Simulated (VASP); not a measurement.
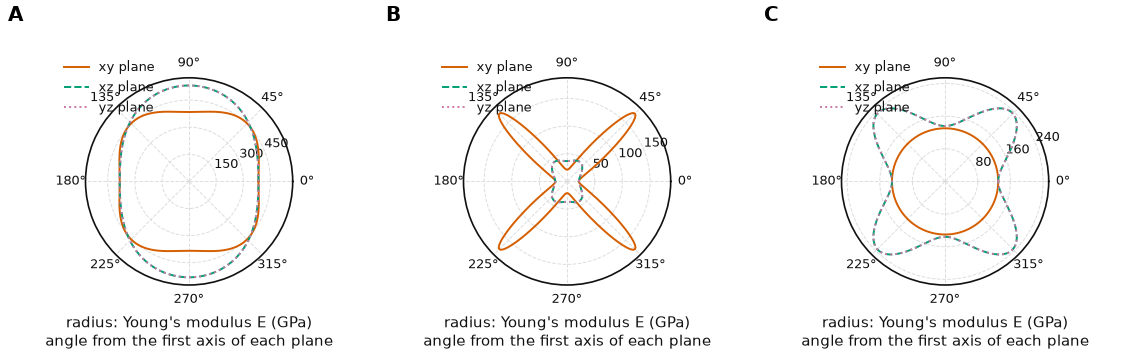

Each panel shows the Young's modulus as a function of direction in the xy, xz and yz planes for one of these solids: Si₂W, I4/mmm (No. 139), 13.4 Å³/atom; SnO, P4/nmm (No. 129), 17.2 Å³/atom; TiAs, P6_3/mmc (No. 194), 17.1 Å³/atom.

Calculation (VASP 6.6.1): plane-wave DFT, no spin polarisation; elastic constants in Voigt order on the axes of the given cell. Level: PBEsol.

Match the panels to the solids.

Answer. A is Si₂W (E along x, y, z: 384, 384, 531 GPa); B is SnO (E along x, y, z: 21.2, 21.2, 36.7 GPa); C is TiAs (E along x, y, z: 130, 130, 136 GPa).

Timing: 3 timed runs behind this (PBEsol elastic-constant) took 10 to 19 min of wall time each, on one MPI rank of Intel Xeon 6975P-C (Granite Rapids) or Intel Xeon Platinum 8488C (Sapphire Rapids). Shared hosts.
